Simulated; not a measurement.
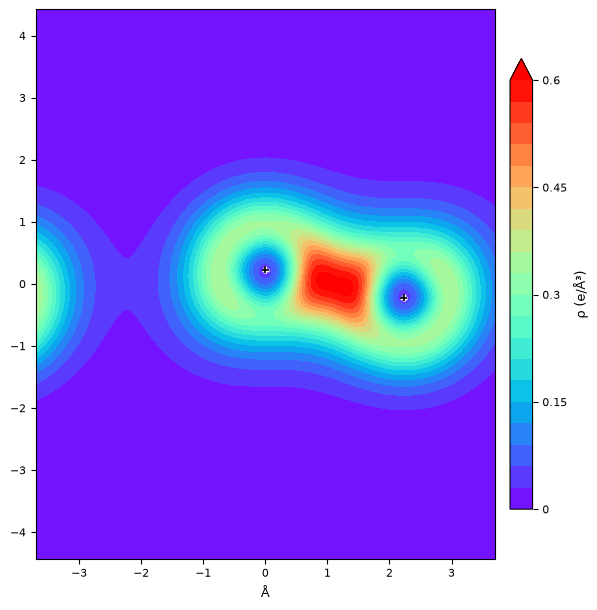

The valence pseudo-density on a plane through atoms (crosses mark nuclei in the plane).

All numbers below come from an electronic-structure code, DFT PBE, scalar-relativistic, plane waves, PAW.

Candidates:
A. Si$_{15}$O (cell with a defect), a = 7.74 Å, b = 7.74 Å, c = 7.74 Å, α = 60.00°, β = 60.00°, γ = 60.00°. 
B. Si (slab), a = 3.87 Å, b = 3.87 Å, c = 28.00 Å, α = 90.00°, β = 90.00°, γ = 120.00°. 
C. Ge, a = 5.76 Å, b = 5.76 Å, c = 5.76 Å, α = 90.00°, β = 90.00°, γ = 90.00°. Space group Fd-3m.

### Which system is this?

Candidate B: Si on the (110) plane of the calculation cell, a cut from vacuum to vacuum, which holds Si. Si–Si (2.28 Å): ρ is about 0.61 e/Å³ halfway.

Run times: 3 timed runs behind this (inputs of 2 to 16 atoms) took 10 to 28 s of wall time each, on 1 to 2 threads of Arm Neoverse V1 or Intel Xeon at 2.7 GHz. The hosts were shared, and the program was a development build.
